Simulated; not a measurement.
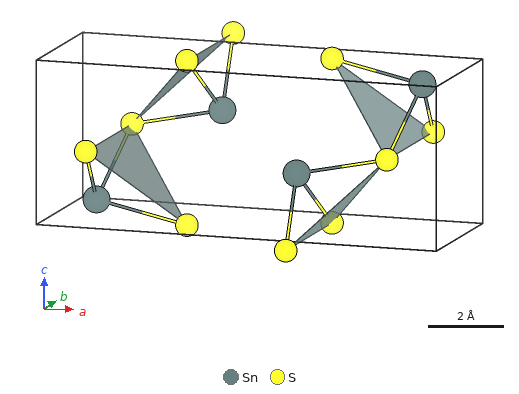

The starting structure (polyhedral view of the cell of the calculation, seen slightly off an axis; polyhedra are completed across the faces of the cell).

## Geometry relaxation, with input and output: SnS (part 1 of 2)

System: SnS (8 atoms in the cell).
Method: DFT, PBEsol, plane waves, PAW, no spin polarisation.

The structure derives from a Materials Project entry.

**Input**
```yaml
crystal:
  lattice:
    - [11.39201851, 0.0, 0.0]
    - [0.0, 3.95685521, 0.0]
    - [0.0, 0.0, 4.53281069]
  atoms:
    - { symbol: Sn, position: [0.62163275, 0.25, 0.36953984] }
    - { symbol: Sn, position: [0.37836725, 0.75, 0.63046016] }
    - { symbol: Sn, position: [0.87836725, 0.75, 0.86953984] }
    - { symbol: Sn, position: [0.12163275, 0.25, 0.13046016] }
    - { symbol: S, position: [0.34749746, 0.25, 0.0105968] }
    - { symbol: S, position: [0.65250254, 0.75, 0.9894032] }
    - { symbol: S, position: [0.15250254, 0.75, 0.5105968] }
    - { symbol: S, position: [0.84749746, 0.25, 0.4894032] }
kpoints:
  mp_grid: { grid: [2, 6, 6] }
hamiltonian:
  xc: pbesol
scf:
  occupations: { method: fermi_dirac, width: 0.03 }
relax:
  f_tol: 0.01
  cell: {}
  max_steps: 120
output:
  write_density: true
  write_potential: true
  elf: true
  volumetric_format: npy
```

Hardware: 2 threads of AMD EPYC (Zen 3), 144 GiB of memory available, shared host.

Command:
```bash
dft run input.yaml --threads 2 --pin off --max-ram 20275MiB --backend cpu --events-out ev --progress --plain --runs-dir out
```

**Log**
```
Engine: dft, x86_64-unknown-linux-gnu
Pseudopotentials: kind: paw
Pseudopotential: Sn, paw, valence charge 14, recommended cutoff 420 eV (normal), Sn.paw
Pseudopotential: S, paw, valence charge 6, recommended cutoff 420 eV (normal), S.paw
Functional definition: PBEsol
  exchange = pbesol_x
  correlation = pbesol_c
Crystal: 8 atoms, lattice volume = 204.324 Å³
Basis set: ecut = 420 eV, 4017 PW (Γ), exchange–correlation on 160×54×64 points (8 copies of the dense FFT grid, shifted against one another)
Bands: 48, of which v1, the nominal top of the filled ones, is band 40 counted from 1 (39 counted from 0)
Symmetry: 8 space group operations
Space group: Pnma (ITA 62), of the structure as read, at distance tolerance 5.9e-5 Å
k-points: 32 of 72
Non-local potential: Sn, projectors of the file, l = 0: 2, l = 1: 2, l = 2: 2, l = 3: 2
Non-local potential: S, projectors of the file, l = 0: 2, l = 1: 2, l = 2: 2
PAW form: soft (Blöchl's): semilocal exchange-correlation on the pseudo side does not see the compensation charge
PAW frozen core: Sn, regenerated for the run's functional, and the local potential with it (the file was generated under x = pbe(κ = 0.804, μ = 0.2195149727645171), c = pbe(β = 0.06672455060314922))
PAW frozen core: S, regenerated for the run's functional, and the local potential with it (the file was generated under x = pbe(κ = 0.804, μ = 0.2195149727645171), c = pbe(β = 0.06672455060314922))
PAW one-centre angular grid: Sn, 590 points (default); XC on 64 Gauss nodes
PAW one-centre angular grid: S, 110 points (default); XC on 64 Gauss nodes
Initial density: superposition of atomic densities (neutral atoms: chi_scale 0, normalization atom), corrected by the library's trained network
Initial wavefunctions: pseudopotential atomic-orbital guess
Functional: x = pbesol(κ = 0.804, μ = 0.12345679012345678), c = pbesol(β = 0.046)
SCF iter   1: F=—  HF=-27342.448722 eV  |F-HF|=—  |Δ(HF+E_count)|=         —  Δρ=5.57e-3  dr2=1.32e-1  ethr=1.77e-3  ⟨swp⟩=7.2  Hψ=6456  notcnv=0  defer=2
preconditioner: auto → Resta (q_TF=auto, 2.334 Å⁻¹)  ε∞=3.1  [insulator: Δε(μ)=0.870 eV  Ē_g=16.057 eV  σ=0.030 eV  W_gap=1.00  n_scr=48 (ndim 8)  ℏωp=23.2 eV  f_vac=0.000  D(μ)=0.00/eV (n_scr^D=0)  ε∞_Penn≈3.1]
SCF iter   2: F=—  HF=-27342.412137 eV  |F-HF|=—  |Δ(HF+E_count)|=   3.66e-2  Δρ=1.51e-3  dr2=4.30e-3  ethr=1.65e-4  ⟨swp⟩=2.6  Hψ=2294  notcnv=0  defer=100
SCF iter   3: F=—  HF=-27342.411114 eV  |F-HF|=—  |Δ(HF+E_count)|=   1.02e-3  Δρ=5.92e-4  dr2=6.22e-4  ethr=5.37e-6  ⟨swp⟩=2.0  Hψ=2479  notcnv=0  defer=100
SCF iter   4: F=—  HF=-27342.411155 eV  |F-HF|=—  |Δ(HF+E_count)|=   4.03e-5  Δρ=1.84e-4  dr2=6.79e-5  ethr=7.78e-7  ⟨swp⟩=2.1  Hψ=1950  notcnv=0  defer=100
SCF iter   5: F=—  HF=-27342.411228 eV  |F-HF|=—  |Δ(HF+E_count)|=   7.31e-5  Δρ=2.61e-5  dr2=1.34e-6  ethr=8.49e-8  ⟨swp⟩=2.7  Hψ=2035  notcnv=0  defer=100
SCF iter   6: F=-27342.411229 eV  HF=-27342.411229 eV  |F-HF|=1.09e-8  |Δ(HF+E_count)|=   1.08e-6  Δρ=5.38e-6  dr2=5.59e-8  ethr=1.25e-10  ⟨swp⟩=9.8  Hψ=11171  notcnv=0
SCF 1 converged in 6 iterations: F = -27342.411229 eV  dr2 = 5.59e-8
  greatest PAW one-centre occupation: 0.992 electrons in one spin orbital (limit 2), on the Sn atom at site 1 (counted from 0), in its partial waves of l = 2
relax step   1: F+E_penalty+E_count = -27342.41122897 eV  Δ(F+E_penalty+E_count) = +0.000e0 eV  max|allowed force component| = 6.938e-2 eV/Å  Δτ_max = 0.0000 Å  P = -1.582 GPa  Ω = 204.324 Å³  (6 SCF iters, dr2 threshold 1.00e-7 eV, accepted)
Crystal: 8 atoms, lattice volume = 180.611 Å³
Basis set: ecut = 420 eV, 3571 PW (Γ), exchange–correlation on 160×54×64 points (8 copies of the dense FFT grid, shifted against one another)
Initial density: handed on by an earlier stage of this run
Initial wavefunctions: those handed on with the density
iter 1 solved again at ethr=6.00e-5 eV; its pass at ethr=3.10e-3 eV (dr2=4.80e-2 eV) is discarded
SCF iter   1: F=—  HF=-27342.488713 eV  |F-HF|=—  |Δ(HF+E_count)|=         —  Δρ=4.74e-3  dr2=5.03e-2  ethr=6.00e-5  ⟨swp⟩=2.2  Hψ=8870  notcnv=0
preconditioner: auto → Resta (q_TF=auto, 2.382 Å⁻¹)  ε∞=3.3  [insulator: Δε(μ)=0.410 eV  Ē_g=16.286 eV  σ=0.030 eV  W_gap=1.00  n_scr=48 (ndim 8)  ℏωp=24.7 eV  f_vac=0.000  D(μ)=0.00/eV (n_scr^D=0)  ε∞_Penn≈3.3]
SCF iter   2: F=—  HF=-27342.478848 eV  |F-HF|=—  |Δ(HF+E_count)|=   9.87e-3  Δρ=2.57e-3  dr2=1.02e-2  ethr=6.00e-5  ⟨swp⟩=2.8  Hψ=2196  notcnv=0
SCF iter   3: F=—  HF=-27342.476952 eV  |F-HF|=—  |Δ(HF+E_count)|=   1.90e-3  Δρ=4.83e-4  dr2=4.38e-4  ethr=1.27e-5  ⟨swp⟩=2.2  Hψ=2105  notcnv=0
SCF iter   4: F=—  HF=-27342.477022 eV  |F-HF|=—  |Δ(HF+E_count)|=   6.99e-5  Δρ=1.07e-4  dr2=2.15e-5  ethr=5.47e-7  ⟨swp⟩=2.2  Hψ=2160  notcnv=0
SCF iter   5: F=—  HF=-27342.477026 eV  |F-HF|=—  |Δ(HF+E_count)|=   4.13e-6  Δρ=2.75e-5  dr2=1.79e-6  ethr=2.69e-8  ⟨swp⟩=2.9  Hψ=2816  notcnv=0
SCF iter   6: F=-27342.477026 eV  HF=-27342.477026 eV  |F-HF|=1.09e-8  |Δ(HF+E_count)|=   1.14e-7  Δρ=6.79e-6  dr2=9.26e-8  ethr=1.00e-9  ⟨swp⟩=9.9  Hψ=10723  notcnv=0
SCF 2 converged in 6 iterations: F = -27342.477026 eV  dr2 = 9.26e-8
  greatest PAW one-centre occupation: 0.993 electrons in one spin orbital (limit 2), on the Sn atom at site 3 (counted from 0), in its partial waves of l = 2
relax step   2: F+E_penalty+E_count = -27342.47702593 eV  Δ(F+E_penalty+E_count) = -6.580e-2 eV  max|allowed force component| = 6.039e-2 eV/Å  Δτ_max = 0.1098 Å  P = +2.136 GPa  Ω = 180.611 Å³  energy of the carried Pulay correction = +4.617e-3 eV  (6 SCF iters, dr2 threshold 8.00e-7 eV, accepted)
Crystal: 8 atoms, lattice volume = 191.170 Å³
Basis set: ecut = 420 eV, 3719 PW (Γ), exchange–correlation on 160×54×64 points (8 copies of the dense FFT grid, shifted against one another)
iter 1 solved again at ethr=2.18e-5 eV; its pass at ethr=3.10e-3 eV (dr2=1.74e-2 eV) is discarded
SCF iter   1: F=—  HF=-27342.539200 eV  |F-HF|=—  |Δ(HF+E_count)|=         —  Δρ=2.62e-3  dr2=1.80e-2  ethr=2.18e-5  ⟨swp⟩=2.5  Hψ=8463  notcnv=0
preconditioner: auto → Resta (q_TF=auto, 2.360 Å⁻¹)  ε∞=3.2  [insulator: Δε(μ)=0.685 eV  Ē_g=16.217 eV  σ=0.030 eV  W_gap=1.00  n_scr=48 (ndim 8)  ℏωp=24.0 eV  f_vac=0.000  D(μ)=0.00/eV (n_scr^D=0)  ε∞_Penn≈3.2]
SCF iter   2: F=—  HF=-27342.535783 eV  |F-HF|=—  |Δ(HF+E_count)|=   3.42e-3  Δρ=1.38e-3  dr2=3.08e-3  ethr=2.18e-5  ⟨swp⟩=2.3  Hψ=2318  notcnv=0
SCF iter   3: F=—  HF=-27342.535363 eV  |F-HF|=—  |Δ(HF+E_count)|=   4.19e-4  Δρ=3.52e-4  dr2=2.28e-4  ethr=3.85e-6  ⟨swp⟩=2.5  Hψ=2213  notcnv=0
SCF iter   4: F=—  HF=-27342.535474 eV  |F-HF|=—  |Δ(HF+E_count)|=   1.10e-4  Δρ=6.52e-5  dr2=8.60e-6  ethr=2.85e-7  ⟨swp⟩=2.2  Hψ=2001  notcnv=0
SCF iter   5: F=—  HF=-27342.535474 eV  |F-HF|=—  |Δ(HF+E_count)|=   9.45e-7  Δρ=1.96e-5  dr2=8.09e-7  ethr=1.00e-9  ⟨swp⟩=10.6  Hψ=13116  notcnv=0
SCF iter   6: F=-27342.535475 eV  HF=-27342.535475 eV  |F-HF|=3.78e-9  |Δ(HF+E_count)|=   1.75e-7  Δρ=4.56e-6  dr2=3.90e-8  ethr=1.00e-9  ⟨swp⟩=9.7  Hψ=10470  notcnv=0
SCF 3 converged in 6 iterations: F = -27342.535475 eV  dr2 = 3.90e-8
  greatest PAW one-centre occupation: 0.992 electrons in one spin orbital (limit 2), on the Sn atom at site 3 (counted from 0), in its partial waves of l = 2
relax step   3: F+E_penalty+E_count = -27342.53547463 eV  Δ(F+E_penalty+E_count) = -5.845e-2 eV  max|allowed force component| = 6.227e-2 eV/Å  Δτ_max = 0.0595 Å  P = -0.022 GPa  Ω = 191.170 Å³  energy of the carried Pulay correction = +2.492e-3 eV  (6 SCF iters, dr2 threshold 8.00e-7 eV, accepted)
Crystal: 8 atoms, lattice volume = 188.681 Å³
Basis set: ecut = 420 eV, 3683 PW (Γ), exchange–correlation on 160×54×64 points (8 copies of the dense FFT grid, shifted against one another)
iter 1 solved again at ethr=1.72e-5 eV; its pass at ethr=3.10e-3 eV (dr2=1.37e-2 eV) is discarded
SCF iter   1: F=—  HF=-27342.541639 eV  |F-HF|=—  |Δ(HF+E_count)|=         —  Δρ=3.54e-3  dr2=1.47e-2  ethr=1.72e-5  ⟨swp⟩=2.7  Hψ=8594  notcnv=0
preconditioner: auto → Resta (q_TF=auto, 2.365 Å⁻¹)  ε∞=3.2  [insulator: Δε(μ)=0.823 eV  Ē_g=16.176 eV  σ=0.030 eV  W_gap=1.00  n_scr=48 (ndim 8)  ℏωp=24.2 eV  f_vac=0.000  D(μ)=0.00/eV (n_scr^D=0)  ε∞_Penn≈3.2]
SCF iter   2: F=—  HF=-27342.539794 eV  |F-HF|=—  |Δ(HF+E_count)|=   1.85e-3  Δρ=1.96e-3  dr2=4.61e-3  ethr=1.72e-5  ⟨swp⟩=1.0  Hψ=1536  notcnv=0
SCF iter   3: F=—  HF=-27342.539276 eV  |F-HF|=—  |Δ(HF+E_count)|=   5.18e-4  Δρ=1.65e-4  dr2=4.11e-5  ethr=5.76e-6  ⟨swp⟩=2.4  Hψ=2166  notcnv=0
SCF iter   4: F=—  HF=-27342.539303 eV  |F-HF|=—  |Δ(HF+E_count)|=   2.75e-5  Δρ=5.59e-5  dr2=4.75e-6  ethr=5.14e-8  ⟨swp⟩=2.2  Hψ=2769  notcnv=0
SCF iter   5: F=—  HF=-27342.539305 eV  |F-HF|=—  |Δ(HF+E_count)|=   1.30e-6  Δρ=1.04e-5  dr2=2.93e-7  ethr=5.93e-9  ⟨swp⟩=2.2  Hψ=2696  notcnv=0
SCF iter   6: F=-27342.539305 eV  HF=-27342.539305 eV  |F-HF|=6.00e-9  |Δ(HF+E_count)|=   2.76e-9  Δρ=3.14e-6  dr2=2.22e-8  ethr=3.63e-10  ⟨swp⟩=9.1  Hψ=9639  notcnv=0
SCF 4 converged in 6 iterations: F = -27342.539305 eV  dr2 = 2.22e-8
  greatest PAW one-centre occupation: 0.993 electrons in one spin orbital (limit 2), on the Sn atom at site 1 (counted from 0), in its partial waves of l = 2
relax step   4: F+E_penalty+E_count = -27342.53930450 eV  Δ(F+E_penalty+E_count) = -3.830e-3 eV  max|allowed force component| = 8.937e-2 eV/Å  Δτ_max = 0.0888 Å  P = -0.312 GPa  Ω = 188.681 Å³  energy of the carried Pulay correction = +2.983e-3 eV  (6 SCF iters, dr2 threshold 2.91e-7 eV, accepted)
Crystal: 8 atoms, lattice volume = 188.056 Å³
iter 1 solved again at ethr=1.05e-5 eV; its pass at ethr=3.10e-3 eV (dr2=8.40e-3 eV) is discarded
SCF iter   1: F=—  HF=-27342.551448 eV  |F-HF|=—  |Δ(HF+E_count)|=         —  Δρ=2.68e-3  dr2=8.42e-3  ethr=1.05e-5  ⟨swp⟩=2.3  Hψ=8460  notcnv=0
preconditioner: auto → Resta (q_TF=auto, 2.366 Å⁻¹)  ε∞=3.2  [insulator: Δε(μ)=0.755 eV  Ē_g=16.230 eV  σ=0.030 eV  W_gap=1.00  n_scr=48 (ndim 8)  ℏωp=24.2 eV  f_vac=0.000  D(μ)=0.00/eV (n_scr^D=0)  ε∞_Penn≈3.2]
SCF iter   2: F=—  HF=-27342.550426 eV  |F-HF|=—  |Δ(HF+E_count)|=   1.02e-3  Δρ=1.47e-3  dr2=2.59e-3  ethr=1.05e-5  ⟨swp⟩=1.0  Hψ=1538  notcnv=0
SCF iter   3: F=—  HF=-27342.550203 eV  |F-HF|=—  |Δ(HF+E_count)|=   2.22e-4  Δρ=1.51e-4  dr2=4.21e-5  ethr=3.24e-6  ⟨swp⟩=2.0  Hψ=2195  notcnv=0
SCF iter   4: F=—  HF=-27342.550270 eV  |F-HF|=—  |Δ(HF+E_count)|=   6.72e-5  Δρ=4.68e-5  dr2=3.29e-6  ethr=5.26e-8  ⟨swp⟩=2.1  Hψ=2675  notcnv=0
SCF iter   5: F=-27342.550271 eV  HF=-27342.550271 eV  |F-HF|=1.30e-7  |Δ(HF+E_count)|=   9.98e-7  Δρ=9.72e-6  dr2=2.80e-7  ethr=1.00e-9  ⟨swp⟩=10.0  Hψ=11330  notcnv=0
SCF 5 converged in 5 iterations: F = -27342.550271 eV  dr2 = 2.80e-7
relax step   5: F+E_penalty+E_count = -27342.55027123 eV  Δ(F+E_penalty+E_count) = -1.097e-2 eV  max|allowed force component| = 5.431e-2 eV/Å  Δτ_max = 0.0671 Å  P = +0.117 GPa  Ω = 188.056 Å³  energy of the carried Pulay correction = +3.107e-3 eV  (5 SCF iters, dr2 threshold 8.00e-7 eV, accepted)
Crystal: 8 atoms, lattice volume = 188.031 Å³
Basis set: ecut = 420 eV, 3655 PW (Γ), exchange–correlation on 160×54×64 points (8 copies of the dense FFT grid, shifted against one another)
iter 1 solved again at ethr=3.36e-6 eV; its pass at ethr=3.10e-3 eV (dr2=2.69e-3 eV) is discarded
SCF iter   1: F=—  HF=-27342.554855 eV  |F-HF|=—  |Δ(HF+E_count)|=         —  Δρ=1.52e-3  dr2=2.65e-3  ethr=3.36e-6  ⟨swp⟩=2.2  Hψ=8499  notcnv=0
preconditioner: auto → Resta (q_TF=auto, 2.366 Å⁻¹)  ε∞=3.2  [insulator: Δε(μ)=0.687 eV  Ē_g=16.206 eV  σ=0.030 eV  W_gap=1.00  n_scr=48 (ndim 8)  ℏωp=24.2 eV  f_vac=0.000  D(μ)=0.00/eV (n_scr^D=0)  ε∞_Penn≈3.2]
SCF iter   2: F=—  HF=-27342.554636 eV  |F-HF|=—  |Δ(HF+E_count)|=   2.19e-4  Δρ=8.19e-4  dr2=6.25e-4  ethr=3.32e-6  ⟨swp⟩=2.2  Hψ=1971  notcnv=0
SCF iter   3: F=—  HF=-27342.554680 eV  |F-HF|=—  |Δ(HF+E_count)|=   4.38e-5  Δρ=1.45e-4  dr2=3.32e-5  ethr=7.81e-7  ⟨swp⟩=1.2  Hψ=1674  notcnv=0
SCF iter   4: F=—  HF=-27342.554751 eV  |F-HF|=—  |Δ(HF+E_count)|=   7.08e-5  Δρ=2.73e-5  dr2=1.68e-6  ethr=4.15e-8  ⟨swp⟩=2.9  Hψ=2799  notcnv=0
SCF iter   5: F=-27342.554751 eV  HF=-27342.554751 eV  |F-HF|=1.40e-8  |Δ(HF+E_count)|=   4.50e-8  Δρ=8.14e-6  dr2=1.15e-7  ethr=2.30e-10  ⟨swp⟩=9.8  Hψ=10988  notcnv=0
SCF 6 converged in 5 iterations: F = -27342.554751 eV  dr2 = 1.15e-7
relax step   6: F+E_penalty+E_count = -27342.55475087 eV  Δ(F+E_penalty+E_count) = -4.480e-3 eV  max|allowed force component| = 1.779e-2 eV/Å  Δτ_max = 0.0524 Å  P = -0.041 GPa  Ω = 188.031 Å³  energy of the carried Pulay correction = +3.112e-3 eV  (5 SCF iters, dr2 threshold 1.84e-7 eV, accepted)
Crystal: 8 atoms, lattice volume = 187.841 Å³
Basis set: ecut = 420 eV, 3659 PW (Γ), exchange–correlation on 160×54×64 points (8 copies of the dense FFT grid, shifted against one another)
iter 1 solved again at ethr=2.17e-7 eV; its pass at ethr=3.10e-3 eV (dr2=1.74e-4 eV) is discarded
SCF iter   1: F=—  HF=-27342.554993 eV  |F-HF|=—  |Δ(HF+E_count)|=         —  Δρ=3.86e-4  dr2=1.67e-4  ethr=2.17e-7  ⟨swp⟩=3.1  Hψ=8025  notcnv=0
preconditioner: auto → Resta (q_TF=auto, 2.367 Å⁻¹)  ε∞=3.2  [insulator: Δε(μ)=0.710 eV  Ē_g=16.212 eV  σ=0.030 eV  W_gap=1.00  n_scr=48 (ndim 8)  ℏωp=24.2 eV  f_vac=0.000  D(μ)=0.00/eV (n_scr^D=0)  ε∞_Penn≈3.2]
SCF iter   2: F=—  HF=-27342.554978 eV  |F-HF|=—  |Δ(HF+E_count)|=   1.54e-5  Δρ=2.05e-4  dr2=3.87e-5  ethr=2.09e-7  ⟨swp⟩=2.4  Hψ=2665  notcnv=0
SCF iter   3: F=—  HF=-27342.554984 eV  |F-HF|=—  |Δ(HF+E_count)|=   5.95e-6  Δρ=4.19e-5  dr2=2.34e-6  ethr=4.83e-8  ⟨swp⟩=1.0  Hψ=1536  notcnv=0
SCF iter   4: F=—  HF=-27342.555042 eV  |F-HF|=—  |Δ(HF+E_count)|=   5.86e-5  Δρ=6.73e-6  dr2=8.62e-8  ethr=2.93e-9  ⟨swp⟩=2.8  Hψ=2816  notcnv=0
SCF iter   5: F=-27342.555042 eV  HF=-27342.555042 eV  |F-HF|=5.02e-10  |Δ(HF+E_count)|=   7.92e-9  Δρ=2.00e-6  dr2=6.81e-9  ethr=4.17e-11  ⟨swp⟩=8.4  Hψ=9310  notcnv=0
SCF 7 converged in 5 iterations: F = -27342.555042 eV  dr2 = 6.81e-9
relax step   7: F+E_penalty+E_count = -27342.55504217 eV  Δ(F+E_penalty+E_count) = -2.913e-4 eV  max|allowed force component| = 6.781e-3 eV/Å  Δτ_max = 0.0128 Å  P = +0.002 GPa  Ω = 187.841 Å³  energy of the carried Pulay correction = +3.150e-3 eV  (5 SCF iters, dr2 threshold 3.34e-8 eV, accepted)
Basis set: ecut = 420 eV, 3659 PW (Γ), exchange–correlation on 150×54×60 points (8 copies of the dense FFT grid, shifted against one another)
Initial wavefunctions: pseudopotential atomic-orbital guess (no wavefunctions were taken with the density)
iter 1 solved again at ethr=4.34e-7 eV; its pass at ethr=3.10e-3 eV (dr2=3.47e-4 eV) is discarded
SCF iter   1: F=—  HF=-27342.552708 eV  |F-HF|=—  |Δ(HF+E_count)|=         —  Δρ=7.20e-5  dr2=1.27e-6  ethr=4.34e-7  ⟨swp⟩=3.2  Hψ=10092  notcnv=0
preconditioner: auto → Resta (q_TF=auto, 2.367 Å⁻¹)  ε∞=3.2  [insulator: Δε(μ)=0.711 eV  Ē_g=16.212 eV  σ=0.030 eV  W_gap=1.00  n_scr=48 (ndim 8)  ℏωp=24.2 eV  f_vac=0.000  D(μ)=0.00/eV (n_scr^D=0)  ε∞_Penn≈3.2]
SCF iter   2: F=—  HF=-27342.552684 eV  |F-HF|=—  |Δ(HF+E_count)|=   2.42e-5  Δρ=3.65e-5  dr2=3.41e-7  ethr=1.58e-9  ⟨swp⟩=2.5  Hψ=2844  notcnv=0
SCF iter   3: F=—  HF=-27342.552685 eV  |F-HF|=—  |Δ(HF+E_count)|=   8.36e-7  Δρ=5.69e-6  dr2=1.40e-8  ethr=4.27e-10  ⟨swp⟩=2.2  Hψ=2580  notcnv=0
SCF iter   4: F=—  HF=-27342.552685 eV  |F-HF|=—  |Δ(HF+E_count)|=   1.80e-8  Δρ=4.95e-7  dr2=3.58e-10  ethr=1.75e-11  ⟨swp⟩=3.0  Hψ=2816  notcnv=0
SCF iter   5: F=-27342.552685 eV  HF=-27342.552685 eV  |F-HF|=7.28e-12  |Δ(HF+E_count)|=  1.38e-10  Δρ=1.35e-7  dr2=2.65e-11  ethr=1.00e-12  ⟨swp⟩=7.8  Hψ=8057  notcnv=0
SCF 8 converged in 5 iterations: F = -27342.552685 eV  dr2 = 2.65e-11
relax step   8: F+E_penalty+E_count = -27342.55268453 eV  Δ(F+E_penalty+E_count) = +2.358e-3 eV  max|allowed force component| = 6.517e-3 eV/Å  Δτ_max = 0.0000 Å  P = -0.002 GPa  Ω = 187.841 Å³  stress off target by 4.20e-2 GPa  SCF on the basis re-selected at this cell (its energy is not comparable with the rows above)  (5 SCF iters)
```

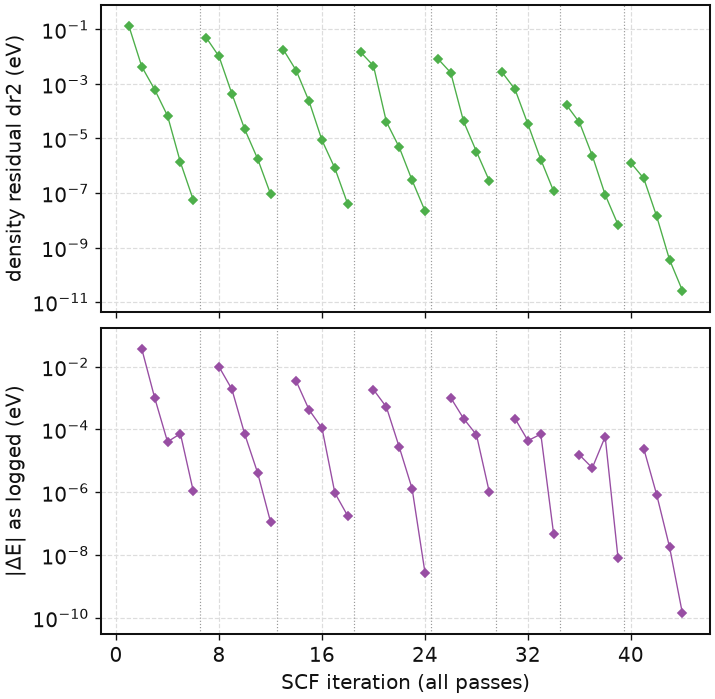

Convergence of the self-consistent field: density residual dr2 and size of the energy change against the SCF iteration. The dotted lines part the SCF passes of the relaxation: geometry steps, rejected trials and re-solves on a re-selected basis. The 8 passes take 5 to 6 iterations each, 44 in all.

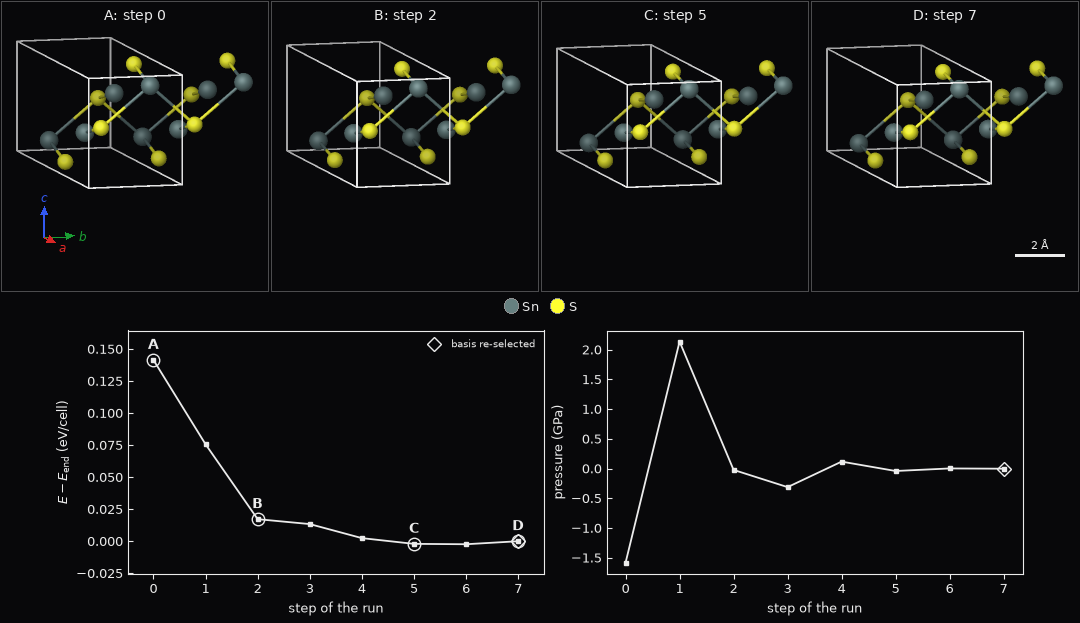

Frames of the relaxation (ball-and-stick view of the cell of the calculation, repeated 1 × 2 × 1, seen slightly off an axis) above the curves, on which the letters mark them (the first geometry is step 0 here and step 1 in the log).

The PBEsol relaxation behind this (8 atoms in its input) needed 48 s (wall time) on 2 threads of AMD EPYC 7R13 (Zen 3). The machine was shared, so the time is rough. The program was a development build.
